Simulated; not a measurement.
# Two runs on Al₂Cu

System: Al₂Cu (P1, 3 atoms in the cell).
Method of run A: DFT r2SCAN, scalar-relativistic, plane waves, PAW, no spin polarisation.

The structure derives from a Materials Project entry. Text and figures count atoms from 1; the logs count them from 0 in places.

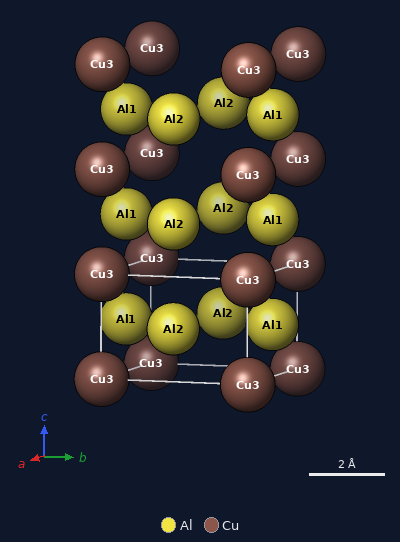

The input geometry (spheres-only view of the cell of the calculation, repeated 1 × 1 × 3, seen slightly off an axis; atoms are numbered from 1 in the order of the input).

**Input, run A**
```yaml
crystal:
  lattice:
    - [4.0955875739, -0.0040314264, -0.0157153097]
    - [-0.0040314264, 4.1275972612, -0.0018561999]
    - [-0.0109611428, -0.0012946657, 2.8184542781]
  atoms:
    - { symbol: Al, position: [0.5006389077, 0.0015831757, 0.4968312679] }
    - { symbol: Al, position: [0.0007120974, 0.4941768706, 0.5042617935] }
    - { symbol: Cu, position: [-0.0013510051, 0.0042399537, -0.0010930614] }
basis:
  ecutwfc: 500
kpoints:
  mp_grid: { grid: [8, 8, 12] }
hamiltonian:
  xc: r2scan
scf:
  occupations: { method: gaussian, width: 0.15 }
output:
  forces: true
  stress: true
  eigenvalues: true
```

Launched with:
```bash
dft run input.yaml --threads 1 --pin off --max-ram 2560MiB --backend cpu --events-out ev --progress --plain --runs-dir out
```

Hardware: 1 thread of Arm Neoverse V2, 128 GiB of memory available, shared host.

**Output, shortened to warnings, some set-up lines, iterations and results (run A)**
```
Basis set: ecut = 500 eV, 1215 PW (Γ), exchange–correlation on 120×128×96 points (64 copies of the dense FFT grid, shifted against one another)
Symmetry: 1 space group operations
k-points: 388 of 768 (time reversal used)
Initial density: superposition of atomic densities (neutral atoms: chi_scale 0, normalization atom), corrected by the library's trained network
[...]
SCF iter   1: F=—  HF=-7712.170809 eV  |F-HF|=—  |Δ(HF+E_count)|=         —  Δρ=1.80e-2  dr2=1.06e-1  dr2_τ=1.02e-2  ethr=1.77e-3  ⟨swp⟩=5.1  Hψ=33737  notcnv=0
SCF iter   2: F=—  HF=-7712.193297 eV  |F-HF|=—  |Δ(HF+E_count)|=   2.25e-2  Δρ=1.32e-2  dr2=4.37e-2  dr2_τ=5.69e-4  ethr=4.22e-4  ⟨swp⟩=2.0  Hψ=14255  notcnv=0  defer=96
SCF iter   3: F=—  HF=-7712.179099 eV  |F-HF|=—  |Δ(HF+E_count)|=   1.42e-2  Δρ=3.74e-3  dr2=7.09e-3  dr2_τ=2.60e-5  ethr=1.75e-4  ⟨swp⟩=2.0  Hψ=10951  notcnv=0  defer=96
SCF iter   4: F=—  HF=-7712.177568 eV  |F-HF|=—  |Δ(HF+E_count)|=   1.53e-3  Δρ=9.17e-4  dr2=3.37e-4  dr2_τ=4.58e-6  ethr=2.83e-5  ⟨swp⟩=1.3  Hψ=9727  notcnv=0  defer=93
SCF iter   5: F=—  HF=-7712.177601 eV  |F-HF|=—  |Δ(HF+E_count)|=   3.37e-5  Δρ=4.72e-4  dr2=9.90e-5  dr2_τ=5.85e-7  ethr=1.35e-6  ⟨swp⟩=2.1  Hψ=9178  notcnv=0  defer=93
SCF iter   6: F=—  HF=-7712.177577 eV  |F-HF|=—  |Δ(HF+E_count)|=   2.46e-5  Δρ=1.62e-4  dr2=1.20e-5  dr2_τ=4.87e-8  ethr=3.96e-7  ⟨swp⟩=2.1  Hψ=9813  notcnv=0  defer=93
SCF iter   7: F=—  HF=-7712.177578 eV  |F-HF|=—  |Δ(HF+E_count)|=   8.36e-7  Δρ=5.94e-5  dr2=1.40e-6  dr2_τ=3.16e-9  ethr=4.79e-8  ⟨swp⟩=1.6  Hψ=8015  notcnv=0  defer=93
SCF iter   8: F=-7712.177577 eV  HF=-7712.177577 eV  |F-HF|=5.04e-10  |Δ(HF+E_count)|=   3.25e-8  Δρ=7.62e-6  dr2=3.27e-8  dr2_τ=8.11e-11  ethr=4.00e-10  ⟨swp⟩=4.2  Hψ=28415  …
SCF 1 converged in 8 iterations: F = -7712.177577 eV  dr2 = 3.27e-8
SCF converged after 8 iterations
Free energy (F): -7712.177577 eV
Harris-Foulkes:  -7712.177577 eV  (|F-HF|=5.04e-10)
Internal energy: -7712.170211 eV  (E = F + TS)
E sigma→0 (E₀):  -7712.173894 eV
Entropy (-TS):   -0.007366 eV (-2.455 meV/atom)
Fermi energy:    9.600913 eV
--- Per-component energies (eV) ---
  E_band       = -519.484267
  E_kinetic    = 346.012440
  E_local      = -6188.595249  (includes V_loc(G=0)·N_el)
  E_nonlocal   = 408.439791
  E_hartree    = 2789.924810
  E_xc         = -158.079011
  E_vxc        = -188.897347  (∫ρ·V_xc dr)
  E_paw        = -2619.151838  (= ΣΔE_a)
  E_vpaw       = -488.314079  (= ΣTr[D̂ρ^β])
  E_aug_tail   = 0.000143  (compensation charges beyond the density's cutoff)
  E_vtau       = 12.007078  (kinetic-family band-sum trace: ∫τ·v_τ [+ j·A + Jᵃ·Aᵃ] dr)
  E_ewald      = -2290.299972
  E_core_change = -0.421324  (= ΣΔE_core)
  E_smearing   = -0.007366  (= −TS)
  E_closure    = -0.000000  (closes the sum)
  Σ components = -7712.177577   (vs F -7712.177577, Δ=0.00e0)
--- Forces (eV/Å), atoms counted from 1 ---
  atom   1  Al    -0.06044281    -0.07279109     0.02267989
  atom   2  Al     0.00212293     0.36427748    -0.05055344
  atom   3  Cu     0.05831733    -0.29147365     0.02787047
  max |Σ_I F_I| component: 1.27e-5 eV/Å
--- Stress (GPa, compression-positive) ---
        0.301950       0.119720       0.500817
        0.119720      -0.939643       0.010883
        0.500818       0.010883       1.511093
  P = ⅓ Tr σ = 0.2911 GPa (2.911 kbar)
```

For run B the input was changed thus:
```diff
-    - { symbol: Al, position: [0.5006389077, 0.0015831757, 0.4968312679] }
-    - { symbol: Al, position: [0.0007120974, 0.4941768706, 0.5042617935] }
-    - { symbol: Cu, position: [-0.0013510051, 0.0042399537, -0.0010930614] }
+    - { symbol: Al, position: [0.4999906875, -0.0001685048, 0.500037319] }
+    - { symbol: Al, position: [2.31658e-05, 0.5000615754, 0.4999328093] }
+    - { symbol: Cu, position: [-1.38533e-05, 0.0001069294, 2.98717e-05] }
+  convergence: { dr2_threshold: 0.0001 }
+  n_extra_bands: 4
```

How does run B compare with run A?

With the same functional and potentials, run B lies 2.6 meV per atom lower. The largest force goes from 0.368 to 0.002 eV/Å. The SCF takes 6 iterations against 8.

**Output, shortened to warnings, some set-up lines, iterations and results (run B)**
```
Warning: scf.convergence.dr2_threshold = 1e-4 eV is looser than this run's default, which is 1e-7 eV or tighter. The error in the forces grows as the threshold's square root, so leave the key out unless less accurate forces are enough
Warning: output.stress: scf.convergence.dr2_threshold = 1e-4 eV is looser than the 3e-10 eV advised for a printed stress (1e-10 eV for each atom of the cell: 3). What an SCF threshold leaves in a stress goes as its square root, and in the free energy as the threshold itself, and one threshold admits the most on a small cell: of the crystals measured, under no hybrid functional and no lock of the …
Basis set: ecut = 500 eV, 1215 PW (Γ), exchange–correlation on 120×128×96 points (64 copies of the dense FFT grid, shifted against one another)
Symmetry: 1 space group operations
k-points: 388 of 768 (time reversal used)
Initial density: superposition of atomic densities (neutral atoms: chi_scale 0, normalization atom), corrected by the library's trained network
[...]
SCF iter   1: F=—  HF=-7712.178659 eV  |F-HF|=—  |Δ(HF+E_count)|=         —  Δρ=1.80e-2  dr2=1.05e-1  dr2_τ=1.01e-2  ethr=1.77e-3  ⟨swp⟩=5.1  Hψ=33714  notcnv=0
SCF iter   2: F=—  HF=-7712.201142 eV  |F-HF|=—  |Δ(HF+E_count)|=   2.25e-2  Δρ=1.32e-2  dr2=4.38e-2  dr2_τ=5.69e-4  ethr=4.22e-4  ⟨swp⟩=2.0  Hψ=14242  notcnv=0  defer=96
SCF iter   3: F=—  HF=-7712.186938 eV  |F-HF|=—  |Δ(HF+E_count)|=   1.42e-2  Δρ=3.74e-3  dr2=7.07e-3  dr2_τ=2.59e-5  ethr=1.75e-4  ⟨swp⟩=2.0  Hψ=10948  notcnv=0  defer=96
SCF iter   4: F=—  HF=-7712.185407 eV  |F-HF|=—  |Δ(HF+E_count)|=   1.53e-3  Δρ=9.14e-4  dr2=3.36e-4  dr2_τ=4.56e-6  ethr=2.83e-5  ⟨swp⟩=1.4  Hψ=9719  notcnv=0  defer=93
SCF iter   5: F=-7712.185409 eV  HF=-7712.185440 eV  |F-HF|=3.16e-5  |Δ(HF+E_count)|=   3.33e-5  Δρ=4.72e-4  dr2=9.88e-5  dr2_τ=5.84e-7  ethr=1.34e-6  ⟨swp⟩=2.1  Hψ=9165  …
SCF iter   6: F=-7712.185417 eV  HF=-7712.185419 eV  |F-HF|=2.33e-6  |Δ(HF+E_count)|=   2.14e-5  Δρ=1.61e-4  dr2=1.19e-5  dr2_τ=4.52e-8  ethr=3.95e-7  ⟨swp⟩=4.3  Hψ=31482  …
SCF 1 converged in 6 iterations: F = -7712.185417 eV  dr2 = 1.19e-5
SCF converged after 6 iterations
Free energy (F): -7712.185417 eV
Harris-Foulkes:  -7712.185419 eV  (|F-HF|=2.33e-6)
Internal energy: -7712.178052 eV  (E = F + TS)
E sigma→0 (E₀):  -7712.181734 eV
Entropy (-TS):   -0.007365 eV (-2.455 meV/atom)
Fermi energy:    9.600903 eV
--- Per-component energies (eV) ---
  E_band       = -519.460844
  E_kinetic    = 345.992956
  E_local      = -6188.336198  (includes V_loc(G=0)·N_el)
  E_nonlocal   = 408.447705
  E_hartree    = 2789.903755
  E_xc         = -158.069942
  E_vxc        = -188.884441  (∫ρ·V_xc dr)
  E_paw        = -2619.154158  (= ΣΔE_a)
  E_vpaw       = -488.197003  (= ΣTr[D̂ρ^β])
  E_aug_tail   = 0.000143  (compensation charges beyond the density's cutoff)
  E_vtau       = 12.005880  (kinetic-family band-sum trace: ∫τ·v_τ [+ j·A + Jᵃ·Aᵃ] dr)
  E_ewald      = -2290.540988
  E_core_change = -0.421324  (= ΣΔE_core)
  E_smearing   = -0.007365  (= −TS)
  E_closure    = -0.000000  (closes the sum)
  Σ components = -7712.185417   (vs F -7712.185417, Δ=0.00e0)
--- Forces (eV/Å), atoms counted from 1 ---
  atom   1  Al     0.00017771     0.00189204    -0.00015799
  atom   2  Al    -0.00030706    -0.00084736     0.00091491
  atom   3  Cu     0.00012912    -0.00104387    -0.00075660
  max |Σ_I F_I| component: 8.17e-7 eV/Å
--- Stress (GPa, compression-positive) ---
        0.278482       0.111355       0.506317
        0.111355      -1.065129       0.060695
        0.506317       0.060695       1.420909
  P = ⅓ Tr σ = 0.2114 GPa (2.114 kbar)
```

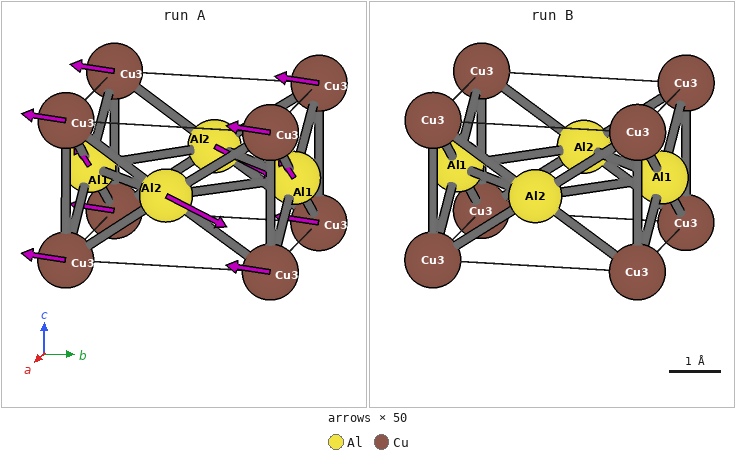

The two input geometries at one scale (ball-and-stick view of the cell of the calculation, seen slightly off an axis). The pink arrows on the first give the shifts of the atoms relative to the cell, with their mean removed, magnified 50 times. The atom that moves furthest is Al2 (0.027 Å). By element the largest moves are Al 0.027 Å, Cu 0.018 Å. (The mean shift of all atoms is removed.) The cell doesn't change. Among the contacts that change: Al2–Cu3 2.543 → 2.500 Å, Al1–Al2 2.932 → 2.910 Å, Al1–Cu3 2.505 → 2.495 Å.

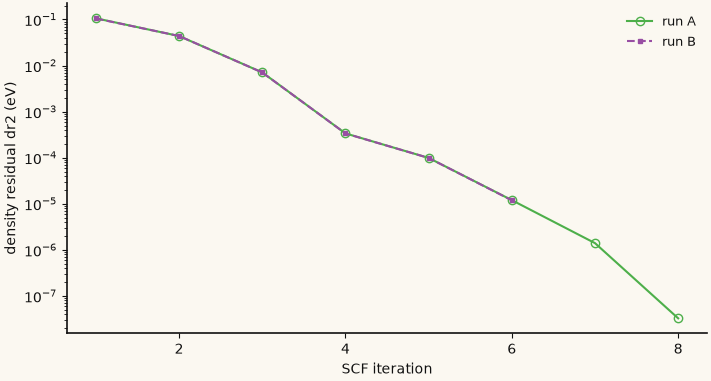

Convergence of the two runs: density residual dr2 against the SCF iteration. Run A takes 8 iterations in all, and run B takes 6.

**The two runs side by side**

| quantity | run A | run B |
| --- | --- | --- |
| outcome | converged | converged |
| free energy per atom (eV) | −2570.7259 | −2570.7285 |
| energy per atom, smearing taken to zero (eV) | −2570.7246 | −2570.7272 |
| gap on the mesh (eV) | 0.00 | 0.00 |
| pressure (GPa) | 0.29 | 0.21 |
| largest force (eV/Å) | 0.368 | 0.002 |
| SCF iterations | 8 | 6 |
| irreducible k-points | 388 | 388 |
| plane waves at Γ | 1215 | 1215 |
| wall time (shared host) | 67 s | 70 s |

For run B: These settings are looser than, or depart from, a standard set-up, so the numbers are not reference values for this system. Warnings: the SCF threshold is loose for the printed forces; the SCF threshold is looser than advised for the printed stress.
